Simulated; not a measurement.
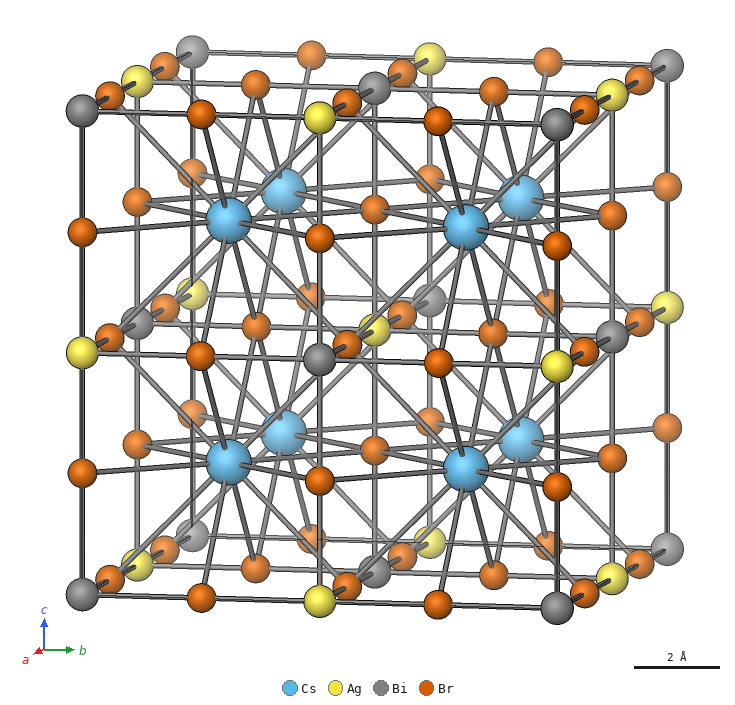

The figure gives a ball-and-stick picture of the atoms, viewed slightly off an axis. Thin lines show the conventional unit cell, with boundary atoms drawn in all their periodic places.

The composition is Cs2AgBiBr6.

**What is the name of this structure type?**

Double perovskite (elpasolite, K₂NaAlF₆ type).

**To which atoms is each Ag bonded?**

Six Br in an octahedral arrangement at about 2.9 Å.

**Describe the bonded network.**

The bonds build a three-dimensional framework.

The model was built from a structure based on an entry of the Crystallography Open Database. The cell was then strained or its atoms displaced on purpose. The atoms were relaxed in a fixed cell with DFT PBEsol, scalar-relativistic, plane waves, PAW.

Run time: the PBEsol relaxation behind this (10 atoms in its input) took 23 s (wall time) on 2 threads of Intel Xeon Platinum 8259CL (Skylake/Cascade Lake), with a peak memory of 0.9 GiB. The host was shared, so the time is rough. The program was a development build.
